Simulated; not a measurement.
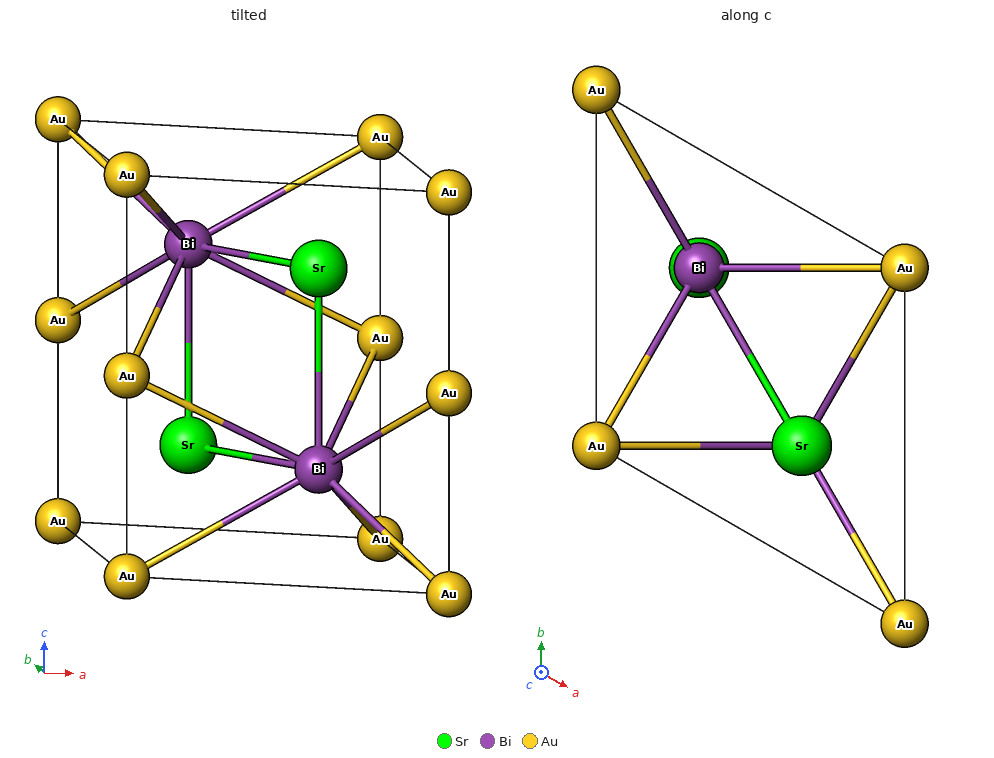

Drawn in the ball-and-stick manner and seen slightly off an axis and along the c axis. The frame is the conventional unit cell; atoms at its boundary are shown with their periodic copies.

SrBiAu, ZrBeSi type, space group P6_3/mmc (No. 194), a = 5.526 Å, b = 5.526 Å, c = 6.637 Å, α = 90.00°, β = 90.00°, γ = 120.00°. Its origin is a structure as deposited in the Crystallography Open Database. Earlier steps of the study may have refined or changed the cell and positions. A calculation with the program used it as input.

This one geometry was computed with an electronic-structure code (DFT, plane waves, PAW) at four levels of theory: PBEsol, PBE with spin-orbit coupling, PBE and r2SCAN.

### Which level gives the highest pressure at this volume, and what does that say about its equilibrium volume?

Highest: PBE with spin-orbit coupling (0.4 GPa) and PBE (0.0 GPa), which points to the largest equilibrium volume. Lowest, with the smallest volume: PBEsol (-2.8 GPa). Levels within 0.5 GPa of each other can't be told apart.

### How does the band gap change with the level of theory?

All levels give a metal.

### Collect the results in a table.

| level | cutoff (eV) | k-mesh of the run's cell | gap (eV) | pressure (GPa) |
| --- | --- | --- | --- | --- |
| PBEsol | 420 | 9×9×6 | metal | -2.8 |
| PBE with spin-orbit coupling | 420 | 9×9×6 | metal | 0.4 |
| PBE | 420 | 9×9×6 | metal | 0.0 |
| r2SCAN | 500 | 9×9×6 | metal | -0.7 |

Gaps are taken on the k-mesh, the band path or extra points of each run.

Wall times with 6 atoms in the input: PBEsol single point, 2.6 min; PBE single point, 2.6 min; r2SCAN single point, 4.5 min; PBE single point with spin-orbit coupling, 12 min. They ran on one thread of Arm Neoverse V1. Launch command: `dft run input.yaml --threads 1 --pin off --max-ram 2560MiB --backend cpu --events-out ev --progress --plain --runs-dir out`. This isn't a like-for-like benchmark. The hosts were shared with other jobs. The program was a development build.
